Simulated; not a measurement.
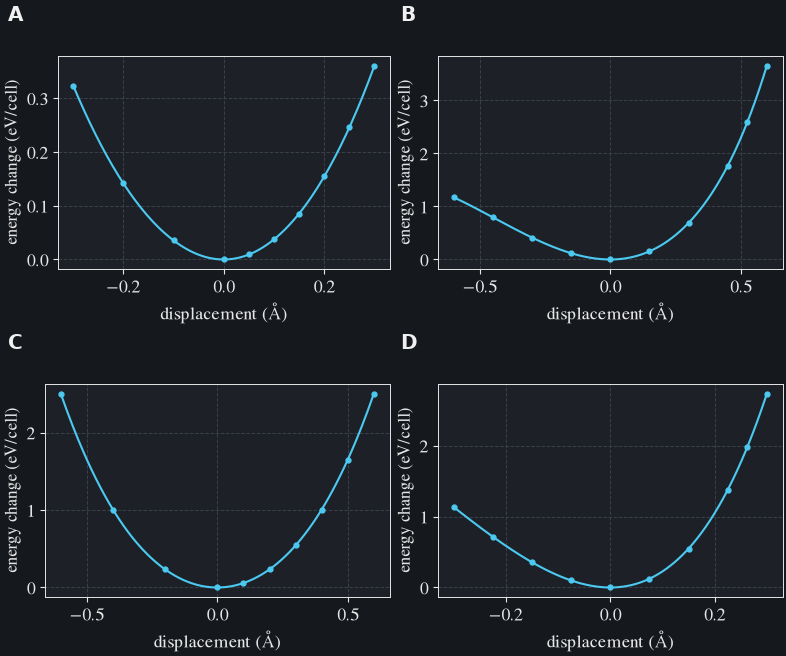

Each panel shows the energy change against displacement for one of these solids: Ge, P6_3/mmc (No. 194), 22.8 Å³/atom, direction [0.0, 0.0, 1.0], moved atom 1; MgO₂, R-3m (No. 166), 10.0 Å³/atom, direction [1.0, 0.0, 0.0], moved atom 1; Ta₂O₅, I4/mmm (No. 139), 18.8 Å³/atom, direction [0.0, 0.0, -1.0], moved atom 1; Ti₃Al, P-6m2 (No. 187), 16.6 Å³/atom, direction [0.0, 0.0, 1.0], moved atom 2.

Calculation: one atom of a crystal moved along a line, all else fixed, by plane-wave density functional theory with PAW datasets, free energies less that of the undisturbed cell; scalar-relativistic. Level: PBEsol, no spin polarisation.

### Which panel belongs to which solid?

A is Ti₃Al (energy change from 0.0000 eV/cell to 0.3608 eV/cell); B is Ge (energy change from 0.00 eV/cell to 3.66 eV/cell); C is MgO₂ (energy change from 0.00 eV/cell to 2.50 eV/cell); D is Ta₂O₅ (energy change from 0.00 eV/cell to 2.73 eV/cell).

For Ta₂O₅, limits of the calculation: atoms far too close at some points of the scan.

Timing: 37 of the runs behind this (PBEsol single point; inputs of 4 to 12 atoms) took 3.8 to 36 s of wall time each (median 18 s), on 1 to 2 threads of various AMD EPYC, Arm Neoverse and Intel Xeon processors. The hosts were shared, so the times are rough. The program was a development build.
